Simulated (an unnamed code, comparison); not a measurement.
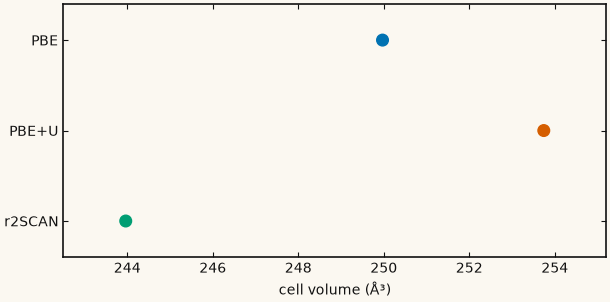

The plot gives the volume of the conventional cell of Sr₂NiWO₆ (tetragonal double perovskite), space group I4/m (No. 87) by several levels of theory; the measured value is left out.

Calculation (unnamed code): density functional and related methods for the ideal system with static nuclei, beside a published experiment.

The measurement: powder XRD, Rietveld refinement; solid-state reaction, sintered at 1100 C, minor Sr2WO5 impurity.

Settings: PBE: 420 eV, k mesh 4×4×2, own relaxed cell; PBE+U: 420 eV, k mesh 4×4×2, own relaxed cell; r2SCAN: 500 eV, k mesh 4×4×2, own relaxed cell.

Levels marked +U use U_eff: Ni 6.2 eV.

### What does the experiment give, and which level comes nearest?

The measured value is 244.889 Å³. Nearest: r2SCAN. From nearest to farthest: r2SCAN 244.0 (−0.4 %); PBE 250.0 (+2.1 %); PBE+U 253.7 (+3.6 %) (values in Å³). The measurement lies within the span of the levels.

Note: about the measurement: secondary phase indexed in the refinement; printed volume slightly larger than a²c from the listed lattice parameters; about the measurement and the calculation: same conventional tetragonal I4/m cell; the printed value is slightly larger than a²c from the paper's lattice parameters.

Notes kept with the whole set of runs made for this paper; some concern runs or levels that aren't shown here:
- Runs in an order other than the parallel one start from the cell relaxed with parallel moments.
- Several PBE runs start on purpose from the saved state of the run before and warn of a different spin seed; their moments stay within 0.005 μB of the ground state's.
- Several PBE+U runs start on purpose from the saved state of the run before and warn of a different spin seed; their moments stay within 0.005 μB of the ground state's.
- Several r2SCAN runs start on purpose from the saved state of the run before and warn of a different spin seed; their moments stay within 0.005 μB of the ground state's.
- The PBE+U run 'band edges over the zone' ended as timeout.
- Under +U the open shells can settle in a state that is not the lowest; the run searched for lower states on a coarse mesh only.

Run times: 8 of the runs behind this (unnamed code; inputs of 20 atoms) took 22 to 80 s of wall time each (median 52 s), on 8 threads of various AMD EPYC, Arm Neoverse and Intel Xeon processors. Of these: PBE+U cell relaxation (2 runs), 22 to 42 s each; PBE cell relaxation (2 runs), 37 to 64 s each; r2SCAN cell relaxation, 58 s. Launch command: `dft run input.yaml --threads 8 --pin off --max-ram 22528MiB --backend cpu --events-out ev --progress --plain --runs-dir out`. The times give a sense of scale, and aren't a controlled comparison. The hosts were shared with other jobs. The unnamed code was a development build.
